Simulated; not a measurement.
```cif
data_structure
_symmetry_space_group_name_H-M 'P 1'
_symmetry_Int_Tables_number 1
_cell_length_a 4.5750
_cell_length_b 4.5750
_cell_length_c 4.5750
_cell_angle_alpha 60.000
_cell_angle_beta 60.000
_cell_angle_gamma 60.000
_cell_volume 67.71
loop_
_atom_site_label
_atom_site_type_symbol
_atom_site_fract_x
_atom_site_fract_y
_atom_site_fract_z
_atom_site_occupancy
Al1 Al 0.00000 0.00000 0.00000 1
Al2 Al 0.25000 0.25000 0.25000 1
Al3 Al 0.50000 0.50000 0.50000 1
Al4 Al 0.75000 0.75000 0.75000 1
```

Space group Im-3m; a cell that goes back to a database of computed crystals (as listed there, or changed since), not necessarily the ambient phase.

The calculation used DFT PBE, scalar-relativistic, plane waves, PAW.

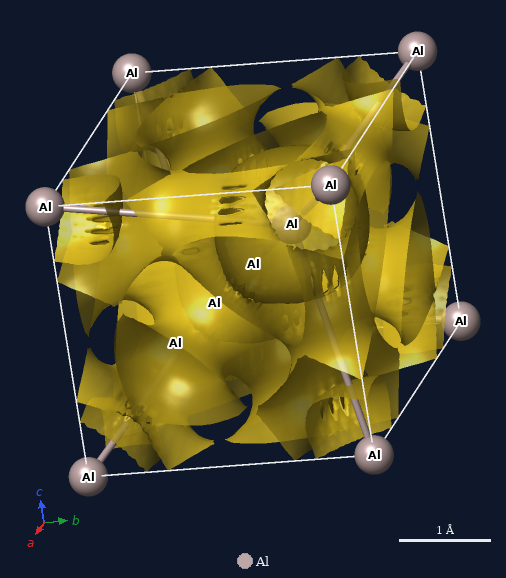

Al. Isosurface of the ELF at 0.55 (yellow), seen slightly off an axis. Only the valence region is drawn (cores and ρ < 0.01 e/Å³ removed). Sticks mark near contacts.

In a PAW calculation such maps are meaningful between the atoms, not at the nuclei.

### Where are the electrons localised?

At this value the surface marks out one network that runs through the whole crystal, counted in one cell of 4 atoms. Regions shared between cells count once. There are no localised bonds or lone pairs at this value. Along the contacts the grid gives the following. Al–Al (2.80 Å): the ELF peaks at about 0.65 between the atoms.

### Metal or insulator at this level of theory?

It is metallic or semimetallic at this level of theory: no gap opens.

The PBE single point behind this (4 atoms in its input) took 2.6 s (wall time) on one thread of Intel Xeon Platinum 8259CL (Skylake/Cascade Lake), with a peak memory of 0.38 GiB. Launch command: `dft run input.yaml --threads 1 --pin off --max-ram 2560MiB --backend cpu --events-out ev --progress --plain --runs-dir out`. The host was shared, so the time is rough. The program was a development build.
